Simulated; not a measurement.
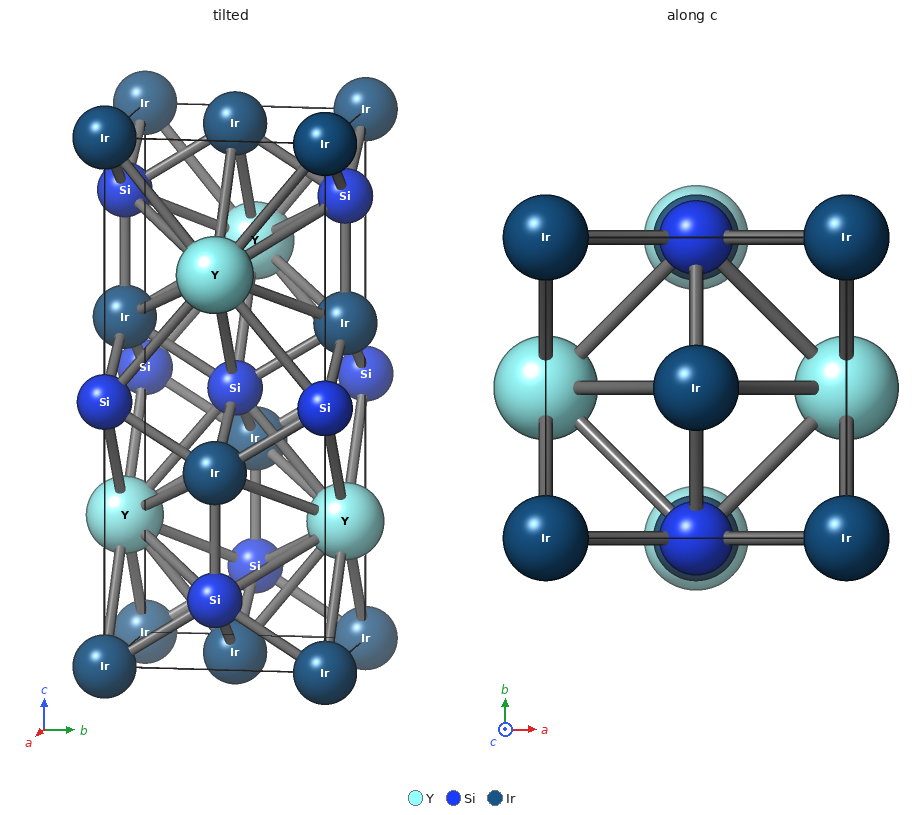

This ball-and-stick model is shown slightly off an axis and along the c axis. One conventional unit cell is framed, with atoms on its boundary repeated. Cell: a = 4.09 Å, b = 4.09 Å, c = 9.77 Å, α = 90.00°, β = 90.00°, γ = 90.00°.

Starting structure: a measured structure from the Crystallography Open Database. Earlier steps of the study may have refined or changed the cell and positions. It went into a calculation with the program.

Explain the picture.

Formula: YSi2Ir2. Space group P4/nmm (No. 129), lattice primitive tetragonal. Content of the cell: 2 Y, 4 Si, 4 Ir (Z = 2). Si takes two kinds of site: 2b with four Y and four Ir (about 3.2 Å to Y, 2.4 Å to Ir); 2c with five Y and five Ir (about 3.1 to 3.8 Å to Y, 2.3 to 2.4 Å to Ir). Some metal-metal contacts may not be counted. The bonds build a three-dimensional framework.

Level of theory: DFT PBEsol, scalar-relativistic, plane waves, PAW. Settings were a 420 eV plane-wave basis, a 10×10×4 k-point grid, Gaussian smearing of 0.1 eV, no spin polarisation.

How large a gap does the method give, if there is one?

No gap: in this calculation bands cross the Fermi level.

What are the atomic charges by Bader's partition?

Y +1.70 e; Si +1.08 e; Ir -2.43 to -1.44 e.

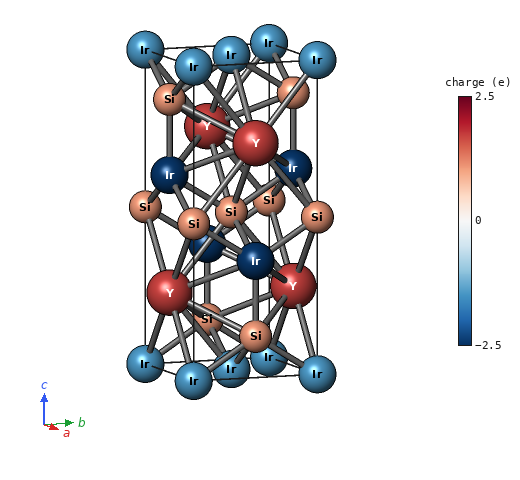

The atoms coloured by those charges. The run's cell of 10 atoms is drawn.

Can this geometry be taken as optimised?

Yes. All forces vanish to within 0.01 eV/Å. The pressure is 0.0 GPa, close to zero.

Cost: a run of the PBEsol single point behind this (10 atoms in its input) needed 2.9 min of wall time on 2 threads of Arm Neoverse V1, with a peak memory of 1.3 GiB. Command: `dft run input.yaml --threads 2 --pin off --max-ram 5120MiB --backend cpu --events-out ev --progress --plain --runs-dir out`. The host was shared with other jobs. The program was a development build.
